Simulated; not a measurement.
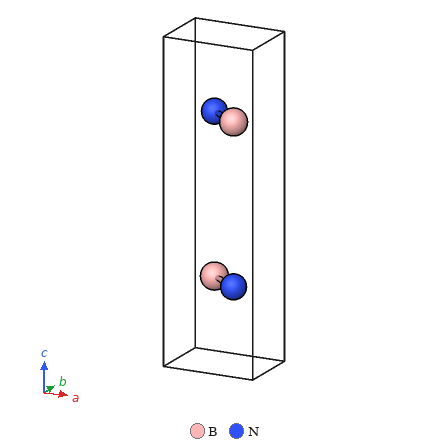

System: BN, space group P6_3/mmc (No. 194). The picture shows the conventional cell.

The given structure:
```yaml
crystal:
  lattice:
    - [2.50400, 0.00000, 0.00000]
    - [-1.25200, 2.16850, 0.00000]
    - [0.00000, 0.00000, 6.66120]
  atoms:
    - { symbol: B, position: [0.33333, 0.66667, 0.25000] }
    - { symbol: B, position: [0.66667, 0.33333, 0.75000] }
    - { symbol: N, position: [0.33333, 0.66667, 0.75000] }
    - { symbol: N, position: [0.66667, 0.33333, 0.25000] }
```

One of the inputs:
```
crystal:
  lattice:
    - [2.5123106747, 0.0, 0.0]
    - [-1.2561553374, 2.1757248665, 0.0]
    - [0.0, 0.0, 6.6833303951]
  atoms:
    - { symbol: B, position: [0.3333333333, 0.6666666667, 0.25] }
    - { symbol: B, position: [0.6666666667, 0.3333333333, 0.75] }
    - { symbol: "N", position: [0.3333333333, 0.6666666667, 0.75] }
    - { symbol: "N", position: [0.6666666667, 0.3333333333, 0.25] }
kpoints:
  mp_grid: { grid: [11, 11, 4] }
scf:
  occupations: { method: fermi_dirac, width: 0.02 }
hamiltonian:
  xc: pbe
  pseudopotentials: { kind: paw }
output:
  forces: true
  stress: true
  eigenvalues: true
  efg: { contact_densities: true }
  write_density: true
  write_potential: true
  elf: true
  volumetric_format: npy
```

Launched with:
```bash
dft run input.yaml --threads 1 --pin off --max-ram 4096MiB --backend cpu --events-out ev --progress --plain --runs-dir out
```

Computed with an electronic-structure code: periodic Kohn-Sham DFT of a crystal at fixed atoms, scaled to the stated factor times the given cell; pressure positive in compression. Level: PBE.

- method: frozen-core PAW
- relativity: scalar
- k mesh: 11×11×4
- occupations: Fermi–Dirac
- smearing width: 0.02 eV
- wave cutoff: 420 eV
- PAW set: soft_2

V(given) is 9.04 Å³/atom.

Predict the pressure and largest field gradient Vzz against V/V(given). The V/V(given) takes the values 0.94, 0.98, 1.01, 1.04.

The pressure falls from 20.4 GPa at V/V(given) 0.94 to −5.7 GPa at 1.04, and changes sign near 1.01. The largest field gradient Vzz falls from 2.936 1e21 V/m² at V/V(given) 0.94 to 2.743 1e21 V/m² at 1.04.

```
V/V(given)  pressure (GPa)  largest field gradient Vzz (1e21 V/m²)
      0.94            20.4                                   2.936
      0.98             8.5                                   2.857
      1.01             0.9                                   2.799
      1.04            -5.7                                   2.743
```

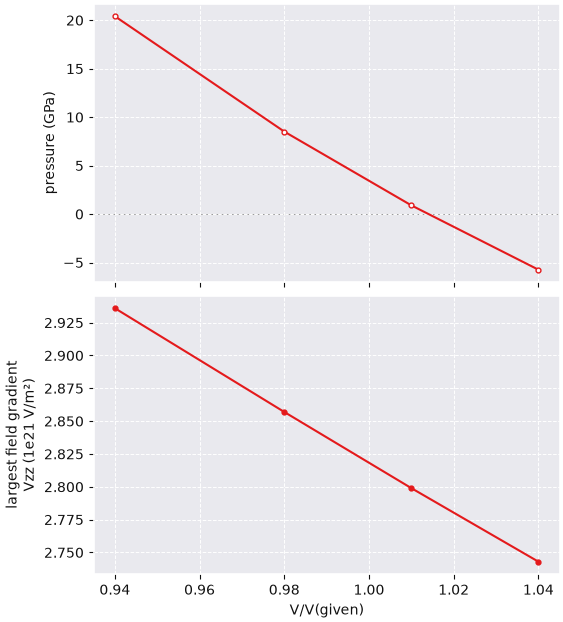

Note: the atomic fractions, and in a volume scan the shape, are frozen while scaling, which makes layered, chain and framework solids too stiff.

Run times: 4 timed runs behind this (inputs of 4 atoms) needed 1.7 to 2.2 s of wall time each, on one thread of Intel Xeon Platinum 8488C (Sapphire Rapids). The hosts were shared, so the times are rough. The program was a development build.
